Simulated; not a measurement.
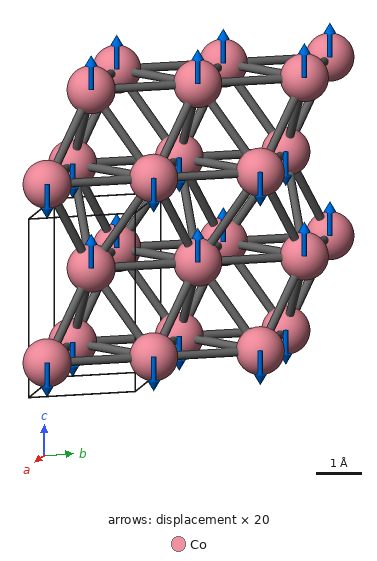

A relaxation of a crystal of Co (set up in P-3m1). The starting structure is drawn; blue arrows show the displacements (the part carried along by the change of the cell is left out), 20 times their true length.

The picture is a ball-and-stick view of the cell of the calculation, repeated 2 × 3 × 2 with one cell outlined, seen slightly off an axis.

The run lets cell and atoms move.

These are results of an electronic-structure code, Kohn-Sham DFT of a periodic cell, PBE with D3(BJ), built-in PAW, not measurements.

Input file:
```yaml
crystal:
  lattice:
    - [2.4873648738, 0.0, 0.0]
    - [-1.2436824369, 2.1541211692, 0.0]
    - [0.0, 0.0, 4.0632895034]
  atoms:
    - { symbol: Co, position: [0.3333333333, 0.6666666667, 0.740139], spin: 2.0 }
    - { symbol: Co, position: [0.6666666667, 0.3333333333, 0.259861], spin: 2.0 }
hamiltonian:
  xc: pbe
  pseudopotentials: { kind: paw }
  dispersion: d3bj
magnetization:
  spin_polarized: true
kpoints:
  mp_grid: { grid: [12, 12, 7] }
scf:
  occupations: { method: fermi_dirac, width: 0.05 }
output:
  forces: true
  stress: true
  eigenvalues: true
  write_density: true
  write_potential: true
  elf: true
  volumetric_format: npy
relax:
  f_tol: 0.01
  max_steps: 40
  cell: { stress_tol: 0.05 }
```

Run as
```bash
dft run input.yaml --threads 2 --pin off --max-ram 5632MiB --backend cpu --events-out ev --progress --plain --runs-dir out
```

Question: What happened in the run?

Answer: The largest moves relative to the cell, 0.039 Å, are those of Co atoms. The drawn cell changes as follows: a = b 2.487 → 2.472 Å (−0.6 %), c 4.063 → 3.988 Å (−1.9 %); the volume changes by −3.1 %. Some distances before and after: Co–Co 2.554 → 2.452 Å, Co–Co 2.423 → 2.452 Å, Co–Co 2.487 → 2.472 Å. The space group (tolerance 0.01 Å) goes from P-3m1 (No. 164) to P6_3/mmc (No. 194). The energy falls by 17.4 meV per atom in 3 accepted moves (4 points after the start). The largest force component goes from 0.49 to under 0.0001 eV/Å. The pressure goes from −5.56 to −0.02 GPa. The SCF was repeated once at an unchanged geometry on a basis and grid sized afresh for the cell, which shifted the energy by 0.3 meV per atom at most. The run took 45 s on 2 threads of Intel(R) Xeon(R) Processor @ 2.50GHz (Skylake/Cascade Lake) (shared host), peak memory 0.42 GiB.

Limits of the set-up: only the magnetic order of this start and cell was tried (total moment 3.2 μB per cell).
